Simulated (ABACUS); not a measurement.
## Energy of Ir along an even scaling of the cell

System: Ir (Fm-3m, 1 atom in the cell).
Method: Kohn-Sham DFT of a periodic cell, PBE, PseudoDojo NC SR 0.4.1 PBE standard, no spin polarisation (ABACUS 3.10.1).

The 7 runs differ only in the geometry, by an even scaling of the cell at fixed fractional positions. The structure derives from an entry of the Crystallography Open Database.

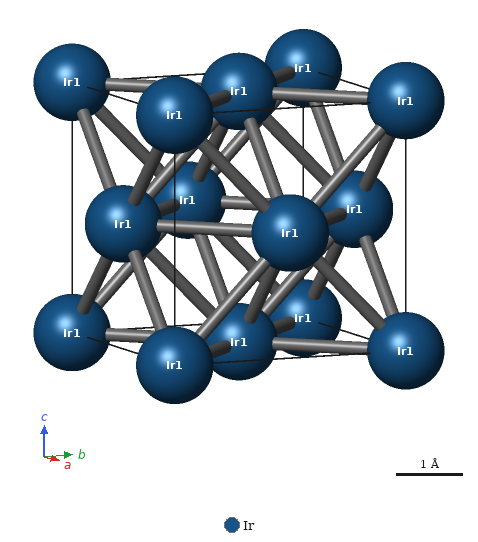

Figure 1. The structure of run 4 (ball-and-stick view of the cell 4 times as large as that of the calculation, set on its symmetry axes, seen slightly off an axis; atoms are numbered from 1 in the order of the input).

### Input file of run 4
```
INPUT_PARAMETERS
suffix              Ir
calculation         scf
basis_type          lcao
pseudo_dir          ./
orbital_dir         ./
symmetry            1
dft_functional      pbe
ecutwfc             100
pseudo_rcut         10
nspin               1
nbands              13
ks_solver           genelpa
smearing_method     fd
smearing_sigma      0.00367493
scf_thr             1e-07
scf_nmax            100
mixing_type         broyden
mixing_beta         0.7
cal_force           1
cal_stress          1
out_mul             1
```

### File STRU of run 4
```
ATOMIC_SPECIES
Ir 192.2170 Ir.upf

NUMERICAL_ORBITAL
Ir_confined-atom_7au_3s2p2d1f.orb

LATTICE_CONSTANT
1.8897261246

LATTICE_VECTORS
0.0000000000 1.9156000000 1.9156000000
1.9156000000 0.0000000000 1.9156000000
1.9156000000 1.9156000000 0.0000000000

ATOMIC_POSITIONS
Direct

Ir
0.0
1
0.0000000000 0.0000000000 0.0000000000 1 1 1
```

### File KPT of run 4
```
K_POINTS
0
Gamma
12 12 12 0 0 0
```

Command:
```bash
OMP_NUM_THREADS=1 mpirun -np 4 abacus > log
```

Lattice vectors (Å) and fractional positions of run 4:
```
   0.000000    1.915600    1.915600
   1.915600    0.000000    1.915600
   1.915600    1.915600    0.000000
Ir  0.000000  0.000000  0.000000
```

Run 6 differs from it as follows:
```diff
-0.0000000000 1.9156000000 1.9156000000
-1.9156000000 0.0000000000 1.9156000000
-1.9156000000 1.9156000000 0.0000000000
+0.0000000000 1.9408081540 1.9408081540
+1.9408081540 0.0000000000 1.9408081540
+1.9408081540 1.9408081540 0.0000000000
```

### Results, with one run withheld

| run | volume per atom (Å³) | free energy per atom, from the lowest run given (meV) | pressure (GPa) |
| --- | --- | --- | --- |
| 1 | 13.215 | 153.04 | 41.81 |
| 2 | 13.496 | 89.50 | 30.84 |
| 3 | 13.778 | 44.18 | 21.07 |
| 4 | 14.059 | 14.88 | 12.40 |
| 5 | 14.340 | 0.00 | 4.69 |
| 6 | 14.621 | ? | ? |
| 7 | 14.902 | 7.14 | −8.22 |

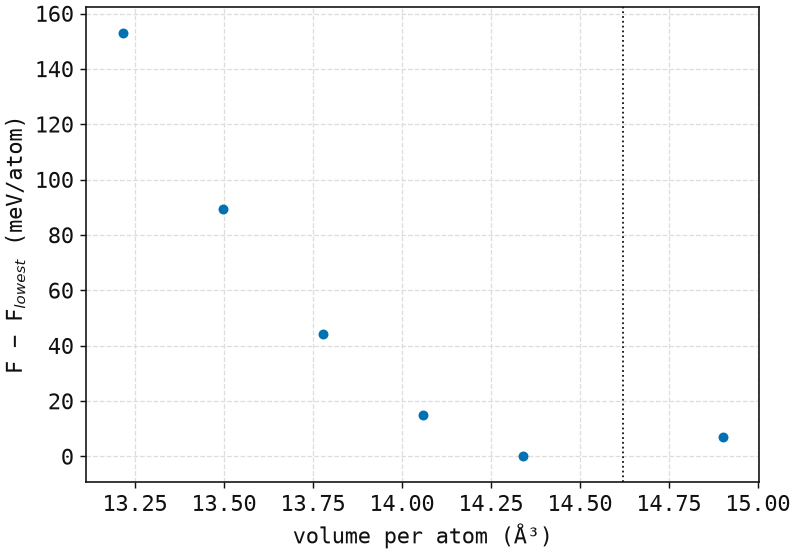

Figure 2. Free energy per atom of the runs given; the dotted line marks run 6.

What should run 6 give?

A cubic polynomial in V^(−2/3) (the Birch–Murnaghan form), fitted to the 6 runs given, misses them by at most 0.08 meV per atom. With x = V^(−2/3) − 0.17259 Å⁻², it reads F = 24.737 + 11908 x + 1.308e+06 x² + 3.6899e+06 x³ (meV per atom). At run 6 it gives −2.10 meV per atom, and the run itself gives −2.01. The slope of the fit gives a pressure −dF/dV of −2.15 GPa there, and the run prints −2.15 GPa. The fit has its minimum at 14.529 Å³ per atom, where V d²F/dV² gives 347 GPa: the bulk modulus at this level, since symmetry fixes the shape and the positions.

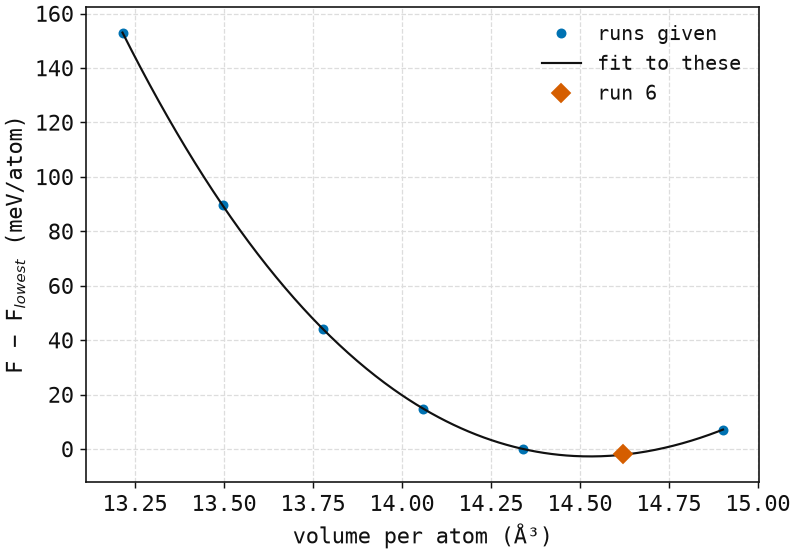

Figure 3. The fit and the withheld run.

### Some lines of the output (run 6)
```
[...]
                          Volume (Bohr^3) = 98.6676
                             Volume (A^3) = 14.621
 E_Fermi        1.8596402645         25.3017038277
 E_Fermi        1.8240503318         24.8174779511
 E_Fermi        1.8319408162         24.9248334996
 E_Fermi        1.8304449962         24.9044818236
 E_Fermi        1.8304344329         24.9043381029
 E_Fermi        1.8304379777         24.9043863330
 E_KS(sigma->0) -230.3134186878      -3133.5748200136
 E_Fermi        1.8304377083         24.9043826664
 final etot is -3133.577348 eV
 EFERMI = 24.904382666 eV
 TOTAL-PRESSURE: -21.470320 KBAR
 !FINAL_ETOT_IS -3133.5773480262437261 eV
```

Notes: Points of doubt noted for this run: home made orbitals. Spin–orbit coupling is left out, which matters for Ir.

Wall times: PBE equation of state (6 runs), 2.9 to 3.5 s each; PBE single point, 3.4 s. They ran on 4 MPI ranks of Intel Xeon Platinum 8581C (Emerald Rapids). The times give a sense of scale, and aren't a controlled comparison. The hosts were shared with other jobs, which can slow a run.
